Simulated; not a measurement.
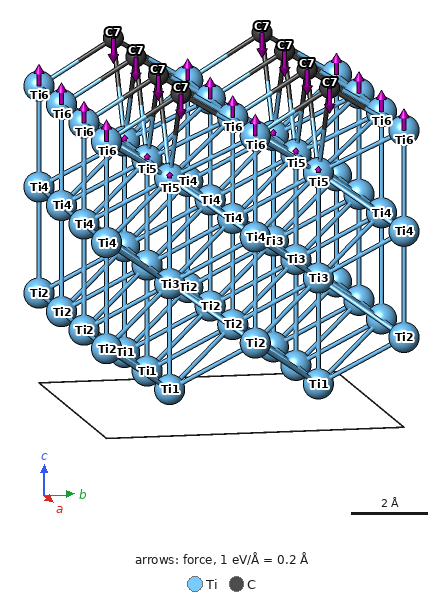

Starting geometry of a slab of composition Ti6C (cut from the Fm-3m phase) with the computed forces as purple arrows. Style: ball-and-stick. Shown: the 3 × 2 repeat of the cell, outlined in the plane, without the vacuum, slightly off an axis.

Case: C put at a bridge Ti-Ti site. The slab is the (1 1 0) face of Ti with C on it. 3 atoms are held fixed.

These are results of an electronic-structure code, DFT PBEsol, scalar-relativistic, plane waves, PAW, not measurements.

Input file:
```yaml
crystal:
  lattice:
    - [2.8679135959, 0.0, 0.0]
    - [0.0, 4.0558423031, 0.0]
    - [0.0, 0.0, 26.1697839898]
  atoms:
    - { symbol: Ti, position: [0.5, 0.5, 0.3248020695] }
    - { symbol: Ti, position: [0.0, 0.0, 0.3795964385] }
    - { symbol: Ti, position: [0.5, 0.5, 0.4343908074] }
    - { symbol: Ti, position: [0.0, 0.0, 0.4894145414] }
    - { symbol: Ti, position: [0.5, 0.5, 0.5435313401] }
    - { symbol: Ti, position: [0.0, 0.0, 0.5938857323] }
    - { symbol: C, position: [0.0, 0.5, 0.6405043823] }
basis:
  ecutwfc: 420
kpoints:
  mp_grid: { grid: [10, 7, 1] }
hamiltonian:
  xc: pbesol
scf:
  occupations: { method: gaussian, width: 0.1 }
output:
  forces: true
  eigenvalues: true
  write_density: true
  write_potential: true
  elf: true
  volumetric_format: npy
relax:
  adjacent_minimum: "off"
  f_tol: 0.03
  max_steps: 70
  constraints: [{ sites: [0, 1, 2] }]
efield:
  axis: 3
  dipole_correction: true
  ramp_width: 0.04
```

Run as
```bash
dft run input.yaml --threads 2 --pin off --max-ram 5120MiB --backend cpu --events-out ev --progress --plain --runs-dir out
```

> What follows when this structure is relaxed?

It isn't relaxed: the largest force vector, on C7, is 3.53 eV/Å. The atoms end up moving mostly along the starting forces (cosine between the two patterns 0.89). The atom that moves furthest is C7 (1.07 Å along the normal (−c)). Largest moves by element: C 1.07 Å, Ti 0.27 Å. The lattice vectors keep their values. Near-neighbour distances that change, for instance: Ti5–C7 2.915 → 1.977 Å, Ti4–Ti6 2.734 → 3.128 Å, Ti6–C7 2.367 → 2.031 Å, Ti2–Ti4 2.874 → 2.748 Å. Bond angles that change, for instance: Ti6–C7–Ti6 117.9° → 173.5°, Ti5–C7–Ti5 58.9° → 93.0°, Ti5–C7–Ti6 63.3° → 92.2°. Over 8 geometry steps the energy falls by 2.843 eV per cell of the calculation. The largest force component left free by the constraints goes from 3.5 to 0.01 eV/Å. Cost: 2.4 min on 2 threads of Intel(R) Xeon(R) Platinum 8488C (Sapphire Rapids), with other jobs on the host, peak memory 0.7 GiB.

Limits of the set-up: the periodic images lie only 2.9 Å apart, so the values are limited by the cell's size.
